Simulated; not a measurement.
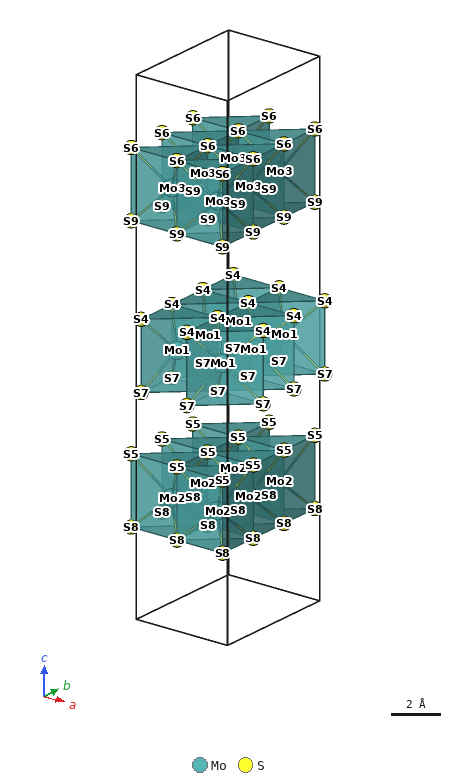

Figure 1. The input geometry of the first run (polyhedral view of the 2 × 3 repeat of the cell, with the vacuum cut short, seen slightly off an axis; polyhedra are completed across the faces of the cell; atoms are numbered from 1 in the order of the input). An atom can appear more than once, as a periodic image.

# What a change does: single-point calculation on MoS2

System: MoS2 (P3m1, 9 atoms in the cell).
Method of the first run: DFT r2SCAN, scalar-relativistic, plane waves, PAW, no spin polarisation.

The structure derives from a Materials Project entry. Text and figures count atoms from 1; the logs count them from 0 in places.

## The input, the first run
```yaml
crystal:
  lattice:
    - [3.1842713585, 0.0, 0.0]
    - [-1.5921356792, 2.757659889, 0.0]
    - [0.0, 0.0, 28.418814053]
  atoms:
    - { symbol: Mo, position: [0.6666666667, 0.3333333333, 0.0] }
    - { symbol: Mo, position: [0.3333333333, 0.6666666667, 0.7661578516] }
    - { symbol: Mo, position: [0.3333333333, 0.6666666667, 0.2285639549] }
    - { symbol: S, position: [0.3333333333, 0.6666666667, 0.0546374042] }
    - { symbol: S, position: [0.6666666667, 0.3333333333, 0.8260779181] }
    - { symbol: S, position: [0.6666666667, 0.3333333333, 0.283179604] }
    - { symbol: S, position: [0.3333333333, 0.6666666667, 0.9453625958] }
    - { symbol: S, position: [0.6666666667, 0.3333333333, 0.716820396] }
    - { symbol: S, position: [0.6666666667, 0.3333333333, 0.1739220819] }
basis:
  ecutwfc: 500
kpoints:
  mp_grid: { grid: [12, 12, 1] }
hamiltonian:
  xc: r2scan
scf:
  occupations: { method: gaussian, width: 0.05 }
output:
  forces: true
  stress: true
  eigenvalues: true
```

Command:
```bash
dft run input.yaml --threads 2 --pin off --max-ram 5120MiB --backend cpu --events-out ev --progress --plain --runs-dir out
```

Hardware: 2 threads of Oxide Virtual Turin-like (Zen 5), 32 GiB of memory available, shared host.

## Output, shortened to warnings, some set-up lines, iterations and results (the first run)
```
Basis set: ecut = 500 eV, 6325 PW (Γ), exchange–correlation on 96×96×864 points (64 copies of the dense FFT grid, shifted against one another)
Symmetry: 6 space group operations
k-points: 19 of 144 (time reversal used)
Initial density: superposition of atomic densities (neutral atoms: chi_scale 0, normalization atom), corrected by the library's trained network
[...]
SCF iter   1: F=—  HF=-20345.971190 eV  |F-HF|=—  |Δ(HF+E_count)|=         —  Δρ=8.07e-3  dr2=2.71e-1  dr2_τ=1.55e-1  ethr=1.77e-3  ⟨swp⟩=9.3  Hψ=4336  notcnv=0
SCF iter   2: F=—  HF=-20346.085384 eV  |F-HF|=—  |Δ(HF+E_count)|=   1.14e-1  Δρ=4.25e-3  dr2=2.56e-2  dr2_τ=8.37e-3  ethr=3.47e-4  ⟨swp⟩=3.2  Hψ=1848  notcnv=0  defer=53
SCF iter   3: F=—  HF=-20346.090891 eV  |F-HF|=—  |Δ(HF+E_count)|=   5.51e-3  Δρ=2.48e-3  dr2=8.64e-3  dr2_τ=7.15e-4  ethr=3.28e-5  ⟨swp⟩=2.1  Hψ=1255  notcnv=0  defer=34
SCF iter   4: F=—  HF=-20346.095426 eV  |F-HF|=—  |Δ(HF+E_count)|=   4.54e-3  Δρ=1.08e-3  dr2=5.66e-3  dr2_τ=2.21e-4  ethr=1.11e-5  ⟨swp⟩=2.7  Hψ=1588  notcnv=0  defer=34
SCF iter   5: F=—  HF=-20346.095900 eV  |F-HF|=—  |Δ(HF+E_count)|=   4.74e-4  Δρ=2.28e-4  dr2=2.03e-4  dr2_τ=7.99e-6  ethr=7.25e-6  ⟨swp⟩=2.0  Hψ=1179  notcnv=0  defer=34
SCF iter   6: F=—  HF=-20346.095953 eV  |F-HF|=—  |Δ(HF+E_count)|=   5.27e-5  Δρ=9.21e-5  dr2=7.32e-5  dr2_τ=4.36e-6  ethr=2.60e-7  ⟨swp⟩=2.5  Hψ=1706  notcnv=0  defer=34
SCF iter   7: F=—  HF=-20346.096179 eV  |F-HF|=—  |Δ(HF+E_count)|=   2.26e-4  Δρ=4.52e-5  dr2=1.86e-5  dr2_τ=1.01e-6  ethr=9.39e-8  ⟨swp⟩=2.0  Hψ=1236  notcnv=0  defer=34
SCF iter   8: F=—  HF=-20346.096180 eV  |F-HF|=—  |Δ(HF+E_count)|=   1.00e-6  Δρ=1.73e-5  dr2=2.19e-6  dr2_τ=9.64e-8  ethr=2.38e-8  ⟨swp⟩=2.0  Hψ=1270  notcnv=0  defer=34
SCF iter   9: F=—  HF=-20346.096180 eV  |F-HF|=—  |Δ(HF+E_count)|=   6.41e-7  Δρ=9.22e-6  dr2=3.78e-7  dr2_τ=2.26e-8  ethr=2.81e-9  ⟨swp⟩=2.1  Hψ=1299  notcnv=0  defer=34
SCF iter  10: F=-20346.096181 eV  HF=-20346.096181 eV  |F-HF|=6.98e-8  |Δ(HF+E_count)|=   4.22e-7  Δρ=2.49e-6  dr2=3.98e-8  dr2_τ=2.42e-9  ethr=1.28e-10  ⟨swp⟩=11.7  Hψ=4382  …
SCF 1 converged in 10 iterations: F = -20346.096181 eV  dr2 = 3.98e-8
SCF converged after 10 iterations
Free energy (F): -20346.096181 eV
Harris-Foulkes:  -20346.096181 eV  (|F-HF|=6.98e-8)
Internal energy: -20346.096181 eV  (E = F + TS)
E sigma→0 (E₀):  -20346.096181 eV
Fermi energy:    5.358934 eV
--- Per-component energies (eV) ---
  E_band       = -979.112767
  E_kinetic    = 1963.427863
  E_local      = -39756.918602  (includes V_loc(G=0)·N_el)
  E_nonlocal   = 595.430557
  E_hartree    = 18970.620480
  E_xc         = -1087.169542
  E_vxc        = -1337.393720  (∫ρ·V_xc dr)
  E_paw        = -13307.549962  (= ΣΔE_a)
  E_vpaw       = -462.502288  (= ΣTr[D̂ρ^β])
  E_aug_tail   = 0.000022  (compensation charges beyond the density's cutoff)
  E_vtau       = 77.581596  (kinetic-family band-sum trace: ∫τ·v_τ [+ j·A + Jᵃ·Aᵃ] dr)
  E_ewald      = 12277.385216
  E_core_change = -1.322212  (= ΣΔE_core)
  E_smearing   = -0.000000  (= −TS)
  E_closure    = -0.000000  (closes the sum)
  Σ components = -20346.096181   (vs F -20346.096181, Δ=0.00e0)
--- Forces (eV/Å), atoms counted from 1 ---
  atom   1  Mo     0.00000000     0.00000000    -0.00433040
  atom   2  Mo     0.00000000    -0.00000000     4.61221630
  atom   3  Mo    -0.00000000    -0.00000000    -0.00107419
  atom   4  S      0.00000000     0.00000000     0.00075693
  atom   5  S     -0.00000000    -0.00000000    -1.90735572
  atom   6  S     -0.00000000    -0.00000000    -0.00036139
  atom   7  S      0.00000000     0.00000000    -0.00301028
  atom   8  S     -0.00000000     0.00000000    -2.69802902
  atom   9  S     -0.00000000    -0.00000000     0.00120842
  max |Σ_I F_I| component: 2.06e-5 eV/Å
--- Stress (GPa, compression-positive) ---
        0.488494       0.000000      -0.000000
        0.000000       0.488494       0.000000
       -0.000000       0.000000       0.315604
  P = ⅓ Tr σ = 0.4309 GPa (4.309 kbar)
```

The second run used a changed input.

## The two runs side by side

| quantity | the first run | the second run |
| --- | --- | --- |
| outcome | converged | converged |
| free energy per atom (eV) | −2260.6774 | −2260.6774 |
| gap on the mesh (eV) | 1.15 | 0.84 |
| pressure (GPa) | 0.43 | 0.43 |
| largest force (eV/Å) | 4.612 | 4.603 |
| SCF iterations | 10 | 10 |
| irreducible k-points | 19 | 19 |
| plane waves at Γ | 6325 | 6325 |
| wall time (shared host) | 19 s | 23 s |

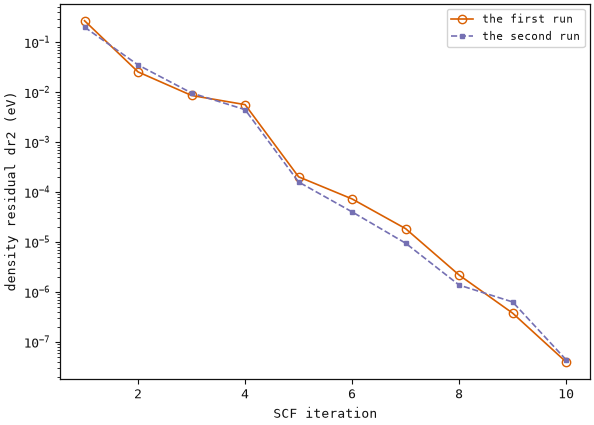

Figure 2. Convergence of the two runs: density residual dr2 against the SCF iteration. The first run takes 10 iterations in all, and the second run takes 10.

Which change of the input explains these differences?

The change (lines with − go, lines with + come):
```diff
-    - { symbol: Mo, position: [0.3333333333, 0.6666666667, 0.7661578516] }
+    - { symbol: Mo, position: [0.3333333333, 0.6666666667, 0.7767142386] }
```

With the same functional and potentials, the second run lies 0.05 meV per atom lower. The gap on the mesh goes from 1.15 to 0.84 eV. The number of SCF iterations is the same.

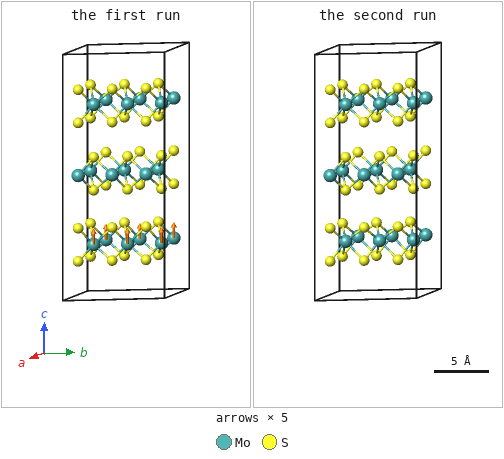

Figure 3. The two input geometries at one scale (ball-and-stick view of the 2 × 3 repeat of the cell, with the vacuum cut short, seen slightly off an axis). The orange arrows on the first give the shifts of the atoms relative to the cell, magnified 5 times. A Mo atom moves most: 0.30 Å. S stays in place. The cell doesn't change. Among the contacts that change: Mo–S 2.506 → 2.313 Å, Mo–S 2.312 → 2.505 Å.

## Output, shortened to warnings, some set-up lines, iterations and results (the second run)
```
Basis set: ecut = 500 eV, 6325 PW (Γ), exchange–correlation on 96×96×864 points (64 copies of the dense FFT grid, shifted against one another)
Symmetry: 6 space group operations
k-points: 19 of 144 (time reversal used)
Initial density: superposition of atomic densities (neutral atoms: chi_scale 0, normalization atom), corrected by the library's trained network
[...]
SCF iter   1: F=—  HF=-20345.963441 eV  |F-HF|=—  |Δ(HF+E_count)|=         —  Δρ=8.10e-3  dr2=2.02e-1  dr2_τ=1.54e-1  ethr=1.77e-3  ⟨swp⟩=9.6  Hψ=4421  notcnv=0
SCF iter   2: F=—  HF=-20346.086915 eV  |F-HF|=—  |Δ(HF+E_count)|=   1.23e-1  Δρ=4.31e-3  dr2=3.53e-2  dr2_τ=9.26e-3  ethr=2.59e-4  ⟨swp⟩=3.6  Hψ=1983  notcnv=0  defer=49
SCF iter   3: F=—  HF=-20346.090740 eV  |F-HF|=—  |Δ(HF+E_count)|=   3.83e-3  Δρ=2.62e-3  dr2=9.68e-3  dr2_τ=7.56e-4  ethr=4.53e-5  ⟨swp⟩=2.0  Hψ=1256  notcnv=0  defer=30
SCF iter   4: F=—  HF=-20346.095431 eV  |F-HF|=—  |Δ(HF+E_count)|=   4.69e-3  Δρ=1.19e-3  dr2=4.49e-3  dr2_τ=1.80e-4  ethr=1.24e-5  ⟨swp⟩=2.1  Hψ=1255  notcnv=0  defer=30
SCF iter   5: F=—  HF=-20346.096282 eV  |F-HF|=—  |Δ(HF+E_count)|=   8.51e-4  Δρ=2.46e-4  dr2=1.60e-4  dr2_τ=2.03e-5  ethr=5.75e-6  ⟨swp⟩=2.3  Hψ=1321  notcnv=0  defer=30
SCF iter   6: F=—  HF=-20346.096379 eV  |F-HF|=—  |Δ(HF+E_count)|=   9.77e-5  Δρ=7.78e-5  dr2=4.03e-5  dr2_τ=2.23e-6  ethr=2.05e-7  ⟨swp⟩=2.8  Hψ=1783  notcnv=0  defer=30
SCF iter   7: F=—  HF=-20346.096628 eV  |F-HF|=—  |Δ(HF+E_count)|=   2.49e-4  Δρ=3.49e-5  dr2=9.52e-6  dr2_τ=3.36e-7  ethr=5.17e-8  ⟨swp⟩=2.0  Hψ=1317  notcnv=0  defer=30
SCF iter   8: F=—  HF=-20346.096637 eV  |F-HF|=—  |Δ(HF+E_count)|=   8.48e-6  Δρ=1.20e-5  dr2=1.38e-6  dr2_τ=3.74e-8  ethr=1.22e-8  ⟨swp⟩=2.5  Hψ=1403  notcnv=0  defer=30
SCF iter   9: F=—  HF=-20346.096637 eV  |F-HF|=—  |Δ(HF+E_count)|=   5.29e-7  Δρ=7.63e-6  dr2=6.33e-7  dr2_τ=2.23e-8  ethr=1.77e-9  ⟨swp⟩=2.0  Hψ=1243  notcnv=0  defer=30
SCF iter  10: F=-20346.096638 eV  HF=-20346.096638 eV  |F-HF|=2.72e-9  |Δ(HF+E_count)|=   6.71e-8  Δρ=2.17e-6  dr2=4.39e-8  dr2_τ=2.22e-9  ethr=1.28e-10  ⟨swp⟩=9.0  Hψ=4347  …
SCF 1 converged in 10 iterations: F = -20346.096638 eV  dr2 = 4.39e-8
SCF converged after 10 iterations
Free energy (F): -20346.096638 eV
Harris-Foulkes:  -20346.096638 eV  (|F-HF|=2.72e-9)
Internal energy: -20346.096638 eV  (E = F + TS)
E sigma→0 (E₀):  -20346.096638 eV
Fermi energy:    5.448912 eV
--- Per-component energies (eV) ---
  E_band       = -976.302184
  E_kinetic    = 1963.447122
  E_local      = -41174.451520  (includes V_loc(G=0)·N_el)
  E_nonlocal   = 595.425951
  E_hartree    = 19680.820851
  E_xc         = -1087.180999
  E_vxc        = -1337.407399  (∫ρ·V_xc dr)
  E_paw        = -13307.548684  (= ΣΔE_a)
  E_vpaw       = -462.499908  (= ΣTr[D̂ρ^β])
  E_aug_tail   = 0.000022  (compensation charges beyond the density's cutoff)
  E_vtau       = 77.580380  (kinetic-family band-sum trace: ∫τ·v_τ [+ j·A + Jᵃ·Aᵃ] dr)
  E_ewald      = 12984.712830
  E_core_change = -1.322212  (= ΣΔE_core)
  E_smearing   = -0.000000  (= −TS)
  E_closure    = 0.000000  (closes the sum)
  Σ components = -20346.096638   (vs F -20346.096638, Δ=0.00e0)
--- Forces (eV/Å), atoms counted from 1 ---
  atom   1  Mo     0.00000000     0.00000000     0.00439766
  atom   2  Mo    -0.00000000     0.00000000    -4.60270931
  atom   3  Mo    -0.00000000    -0.00000000     0.00097276
  atom   4  S      0.00000000     0.00000000    -0.00114581
  atom   5  S      0.00000000    -0.00000000     2.67719504
  atom   6  S     -0.00000000    -0.00000000    -0.00124753
  atom   7  S      0.00000000     0.00000000     0.00096086
  atom   8  S      0.00000000    -0.00000000     1.92139396
  atom   9  S     -0.00000000    -0.00000000     0.00013016
  max |Σ_I F_I| component: 5.22e-5 eV/Å
--- Stress (GPa, compression-positive) ---
        0.489054       0.000000      -0.000000
        0.000000       0.489054       0.000000
       -0.000000       0.000000       0.323838
  P = ⅓ Tr σ = 0.4340 GPa (4.340 kbar)
```
